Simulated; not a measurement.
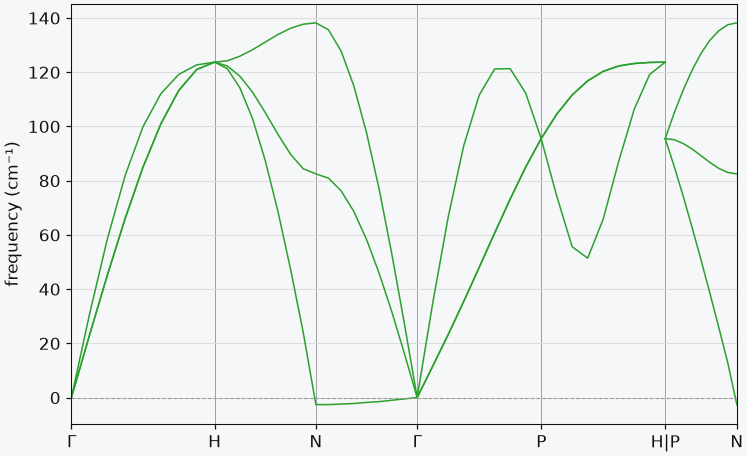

The picture above shows the phonon dispersion along Γ–H–N–Γ–P–H|P–N for Au, space group Im-3m (No. 229). Imaginary frequencies are drawn as negative.

Cell as given: a = 2.861 Å, b = 2.861 Å, c = 2.861 Å, α = 109.47°, β = 109.47°, γ = 109.47°; 1 atom.

Method: harmonic phonon frequencies at points of high symmetry, interpolated from the force constants of a q mesh with the long-range term in polar insulators, imaginary frequencies are negative; plane waves with PAW datasets, Γ-centred k mesh. Level: PBE, no spin polarisation.

```csv
setting,value
wave cutoff,420 eV
k mesh,20×20×20
occupations,Fermi–Dirac
smearing width,0.15 eV
pressure,0 GPa
phonon method,linear response
q mesh,2×2×2
```

This calculation gives: highest frequency on the path 138.2 cm⁻¹ and lowest frequency at P 95.5 cm⁻¹.

Now the cell is expanded by 2.0 % in volume, to 18.39 Å³/atom. How do these quantities change?

The highest frequency on the path falls from 138.2 to 130.1 cm⁻¹ (−5.9 %) and the lowest frequency at P falls from 95.5 to 89.8 cm⁻¹ (−6.0 %). The shift of the highest frequency on the path amounts to a Grüneisen parameter of 3.05.

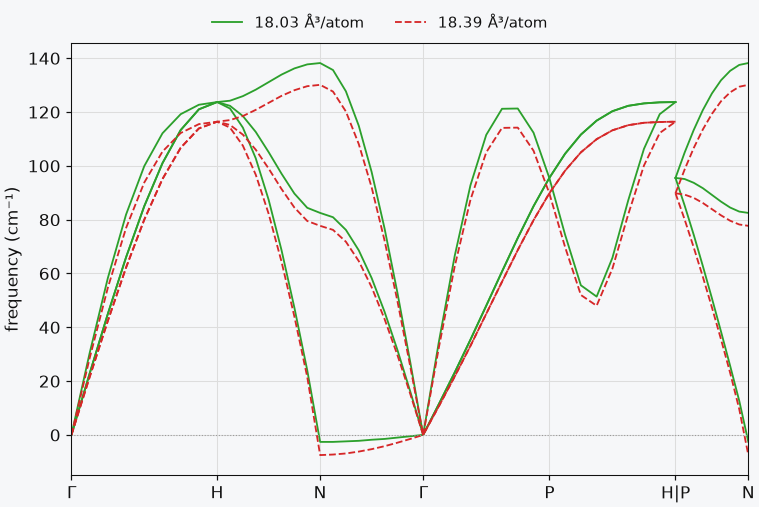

The two results together.

For both, limits of the calculation: levels loosely converged; metal sensitive to the k mesh; vibrations at or below zero.

Time and hardware: of two timed runs behind this (PBE phonon), the shorter needed 1.7 min of wall time and the longer 1.8 min, on one thread of Intel Xeon Platinum 8259CL (Skylake/Cascade Lake). Launch command: `dft run input.yaml --threads 1 --pin off --max-ram 3072MiB --backend cpu --events-out ev --progress --plain --runs-dir out`. The hosts were shared, so the times are rough. The program was a development build.
